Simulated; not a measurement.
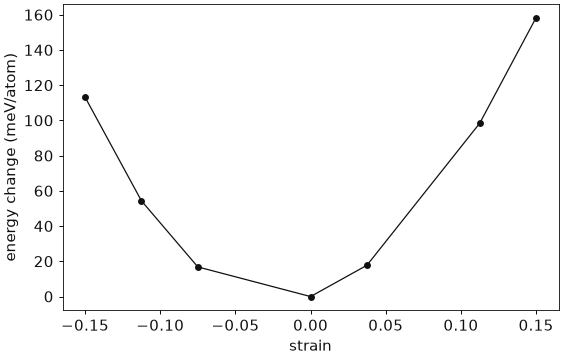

The picture above shows the energy change against strain for ZnCdS₂, space group P-4m2 (No. 115).

Structure:
```yaml
crystal:
  lattice:
    - [3.95435, 0.00000, 0.00000]
    - [0.00000, 3.95435, 0.00000]
    - [0.00000, 0.00000, 5.71912]
  atoms:
    - { symbol: Zn, position: [0.00000, 0.00000, 0.50000] }
    - { symbol: Cd, position: [0.50000, 0.50000, 0.00000] }
    - { symbol: S, position: [0.50000, 0.00000, 0.27642] }
    - { symbol: S, position: [0.00000, 0.50000, 0.72358] }
```

How it was computed, with an electronic-structure code: homogeneous strain of a crystal along one Voigt pattern with engineering shear, fractional coordinates fixed, by plane-wave density functional theory with PAW datasets, free energies less that of the undisturbed cell, pressure positive in compression; scalar-relativistic. Level: PBEsol, no spin polarisation.

```
       setting                                                          value
   wave cutoff                                                         420 eV
        k mesh                                                          8×8×6
   occupations                                                       Gaussian
smearing width                                                        0.05 eV
       k shift                                         (0, 0, 0) (mesh steps)
         start                                                       as given
strain pattern  (0, 0, 1, 0, 0, 0) (xx yy zz yz xz xy with engineering shear)
```

From this curve and the settings, what does the calculation give for the tensile stress summed over the strain pattern, pressure and gap on the k mesh at the same points?

The tensile stress summed over the strain pattern rises from −13.4 GPa at strain −0.1500 to 12.6 GPa at 0.1500, and changes sign near −0.019. The pressure falls from 12.2 GPa at strain −0.1500 to −8.3 GPa at 0.1500, and changes sign near −0.022. The gap on the k mesh stays open and runs from 1.816 eV at strain −0.1500 to 0.588 eV at 0.1500.

```csv
strain,tensile stress summed over the strain pattern (GPa),pressure (GPa),gap on the k mesh (eV)
-0.1500,-13.4,12.2,1.816
-0.1125,-9.2,7.8,1.705
-0.0750,-5.2,4.1,1.602
0.0000,1.8,-1.7,1.294
0.0375,4.9,-3.8,1.133
0.1125,10.3,-7.1,0.780
0.1500,12.6,-8.3,0.588
```

Keep in mind: reference crystal is not relaxed.

Run times: 7 of the runs behind this (PBEsol single point; inputs of 4 atoms) took 9.8 to 14 s of wall time each (median 12 s), on one thread (processor not recorded). The program was a development build.
